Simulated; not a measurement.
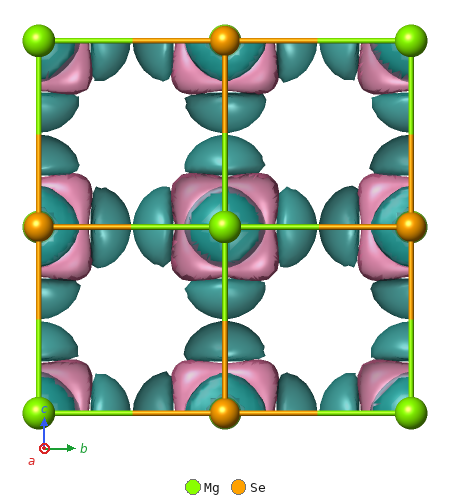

The picture shows: MgSe. Density of the crystal less the sum of free-atom densities: teal surfaces at +0.04 and pink ones at −0.04 e/Å³, in the conventional cell seen along the a axis (the regions close to the nuclei are left out). Cores are masked to 0.9 Å (Mg) and 0.8 Å (Se).

Space group Fm-3m; the calculation finds a residual pressure of about 2 GPa at this fixed cell.

Method: DFT PBE, scalar-relativistic, plane waves, PAW.

The plotted fields are those of the smooth pseudo-waves, so they aren't physical inside the PAW spheres.

Input file:

```
crystal:
  lattice:
    - [0.0, 2.7255, 2.7255]
    - [2.7255, 0.0, 2.7255]
    - [2.7255, 2.7255, 0.0]
  atoms:
    - { symbol: Mg, position: [0.0, 0.0, 0.0] }
    - { symbol: Se, position: [0.5, 0.5, 0.5] }
basis:
  ecutwfc: 420
  fft_grid_basis: typed
kpoints:
  mp_grid: { grid: [10, 10, 10] }
hamiltonian:
  xc: pbe
  pseudopotentials: { kind: paw }
scf:
  occupations: { method: gaussian, width: 0.05 }
output:
  forces: true
  stress: true
  eigenvalues: true
  bader: true
  write_density: true
  volumetric_format: npy
  elf: true
```

Command:

```sh
dft run input.yaml --threads 1 --pin off --max-ram 3072MiB --backend cpu --events-out ev --progress --plain --runs-dir out
```

The picture shows the conventional cell (a = 5.45 Å, b = 5.45 Å, c = 5.45 Å, α = 90.00°, β = 90.00°, γ = 90.00°).

What does the deformation density say about the bonding?

Answer. Mg–Se (2.73 Å): Δρ is +0.04 e/Å³ at the midpoint. Over the whole cell, outside the masked cores, the largest gain, 0.06 e/Å³, lies 1.0 Å from a selenium nucleus, and the largest loss, 0.05 e/Å³, lies 1.0 Å from a magnesium nucleus. The rearranged charge, half the integral of |Δρ|, is about 0.21 e an atom. Bader charges: Mg +1.64 and Se −1.64 e.

The run behind this (2 atoms in its input) took 8.4 s (wall time) on one thread of Arm Neoverse V2, with a peak memory of 0.31 GiB. The host was shared, so the time is rough. The program was a development build.
